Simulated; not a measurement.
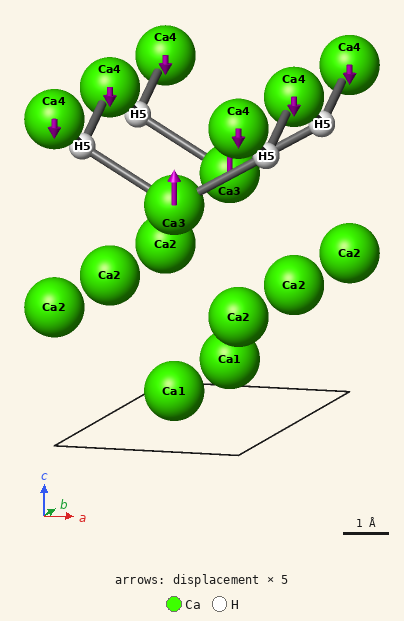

A constrained relaxation of a slab of composition Ca4H (cut from the Im-3m phase). The starting structure is drawn; purple arrows show the displacements, 5 times their true length.

A ball-and-stick model of the 1 × 2 repeat of the cell, outlined in the plane, without the vacuum, seen slightly off an axis.

Case: H put at a bridge Ca-Ca site. The slab is the (1 0 0) face of Ca with H on it. 2 atoms are held fixed.

Method: DFT PBEsol, scalar-relativistic, plane waves, PAW.

Input
```yaml
crystal:
  lattice:
    - [4.3230137468, 0.0, 0.0]
    - [0.0, 4.3230137468, 0.0]
    - [0.0, 0.0, 25.4845206202]
  atoms:
    - { symbol: Ca, position: [0.5, 0.5, 0.3335358011] }
    - { symbol: Ca, position: [0.0, 0.0, 0.418352263] }
    - { symbol: Ca, position: [0.5, 0.5, 0.5001028185] }
    - { symbol: Ca, position: [0.0, 0.0, 0.5868894074] }
    - { symbol: H, position: [0.0, 0.5, 0.5484346915] }
basis:
  ecutwfc: 420
kpoints:
  mp_grid: { grid: [7, 7, 1] }
hamiltonian:
  xc: pbesol
scf:
  occupations: { method: gaussian, width: 0.1 }
output:
  forces: true
  eigenvalues: true
relax:
  adjacent_minimum: "off"
  f_tol: 0.03
  max_steps: 70
  constraints: [{ sites: [0, 1] }]
efield:
  axis: 3
  dipole_correction: true
```

Question: Atoms of which element are displaced furthest, and by how much?

Answer: Calcium: up to 0.16 Å, against 0.01 Å for hydrogen.

Question: What did the optimiser do to the structure, and how much energy did it gain?

Answer: After 3 geometry steps the energy has fallen by 58.5 meV per cell of the calculation. Largest force component left free by the constraints: 0.51 eV/Å at the start, 0.019 eV/Å at the end. Ca3 moves most: 0.16 Å along the normal (+c). Largest moves by element: Ca 0.16 Å, H 0.01 Å. The lattice vectors keep their values. Near-neighbour distances that change, for instance: Ca3–H5 2.488 → 2.407 Å, Ca4–H5 2.373 → 2.341 Å. Among the angles between lasting bonds that change: Ca3–H5–Ca3 120.6° → 127.8°, H5–Ca3–H5 120.6° → 127.8°, H5–Ca4–H5 131.2° → 134.8°.

Limits of the set-up: the periodic images lie only 4.3 Å apart, so the values are limited by the cell's size.

Run time: the PBEsol relaxation behind this (5 atoms in its input) needed 82 s on one thread (processor not recorded). The program was a development build.
